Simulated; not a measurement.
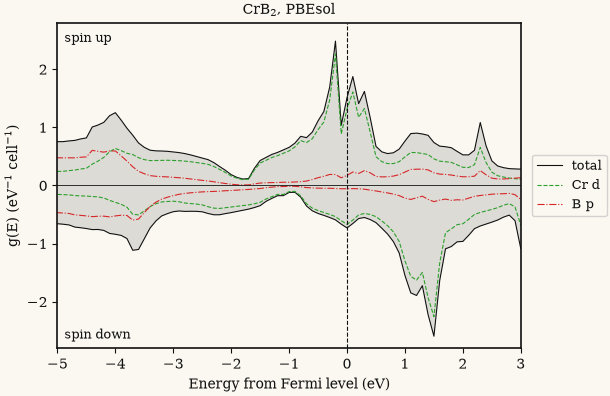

Density of states. Energies are counted from the Fermi level. The partial curves are projected on Löwdin-orthogonalised atomic shells. Spin-down states are drawn negative.

System: AlB2-type CrB2, space group P6/mmm (No. 191), 3 atoms in the cell.

```cif
data_structure
_symmetry_space_group_name_H-M 'P6/mmm'
_symmetry_Int_Tables_number 191
_cell_length_a 2.9700
_cell_length_b 2.9700
_cell_length_c 3.0700
_cell_angle_alpha 90.000
_cell_angle_beta 90.000
_cell_angle_gamma 120.000
_cell_volume 23.45
loop_
_atom_site_label
_atom_site_type_symbol
_atom_site_symmetry_multiplicity
_atom_site_Wyckoff_symbol
_atom_site_fract_x
_atom_site_fract_y
_atom_site_fract_z
_atom_site_occupancy
Cr1 Cr 1 a 0.00000 0.00000 0.00000 1
B1 B 2 d 0.66667 0.33333 0.50000 1
```

Level of theory: PBEsol, built-in PAW, collinear spin, ferromagnetic start, no spin-orbit coupling, 10×10×9 k mesh in the self-consistent step, 420 eV cutoff, Fermi-Dirac smearing of 0.05 eV.

Question: Metal or insulator, and how many states lie at the Fermi level?

Answer: It is a metal. The density of states at the Fermi level is about 2.3 per eV and cell (mean within 0.25 eV), or 0.77 per atom.

Question: How spin-polarised are the states at the Fermi level?

Answer: At the Fermi level spin up gives about 1.7 and spin down about 0.64 states per eV, a polarisation (up − down)/(up + down) of about 0.4.

Question: Which states dominate at the Fermi level?

Answer: By projected weight, the states within 0.3 eV of the Fermi level are Cr d (88 %).

Question: What do the unequal spin channels mean for the moment?

Answer: The two spin channels differ: the cell has a net moment of 1.2 μB, with spin up in the majority.

The density of states comes from the program's own step for it, whose mesh and broadening can differ from those of the self-consistent step. The run ends ferromagnetic, with 1.15 μB a cell. The magnetic state is the one that this start led to; another may lie lower. The PAW data sets were made with another functional. The cell is at −11 GPa in this functional.

Time and hardware: the run behind this (3 atoms in its input) took 6.1 s (wall time) on 2 threads of Arm Neoverse V2, with a peak memory of 0.32 GiB. Command: `dft run input.yaml --threads 2 --pin off --max-ram 5632MiB --backend cpu --events-out ev --progress --plain --runs-dir out`. The host was shared with other jobs. The program was a development build.
